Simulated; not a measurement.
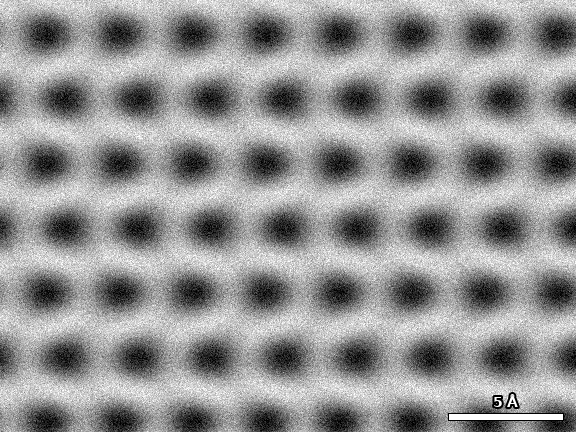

HRTEM-like image of InSb (Pmmn, No. 59). Simulated in the weak-phase-object approximation with neutral-atom potentials: 200 kV, Cs = 0.60 mm, defocus −465 Å (negative is underfocus), defocus spread 20 Å, aperture 0.49 1/Å. Shot noise was added. Structure used: the geometry relaxed with DFT PBEsol, scalar-relativistic, plane waves, PAW.

```xyz
4
Lattice="5.6884 0.0000 0.0000 0.0000 5.7561 0.0000 0.0000 0.0000 3.2530" Properties=species:S:1:pos:R:3 pbc="T T T"
In    0.0000    0.0000    0.0732
In    2.8442    2.8781    3.1799
Sb    2.8442    0.0000    2.2686
Sb    0.0000    2.8781    0.9845
```

Q: Along which zone axis is the crystal seen: [110], [100], [012] or [111]? (Directions equivalent by symmetry count as one.)

A: [100]. The projected cells are 3.25 × 4.05 Å, 90° for [110]; 3.25 × 5.76 Å, 90° for [100]; 2.16 × 5.69 Å, 90° for [012]; 3.02 × 4.31 Å, 110° for [111], and the image repeats as the [100] one does.

Run time: the PBEsol cell relaxation behind this (4 atoms in its input) needed 51 s on 4 threads of Arm Neoverse V2, with a peak memory of 0.61 GiB. The host was shared, so the time is rough. The program was a development build.
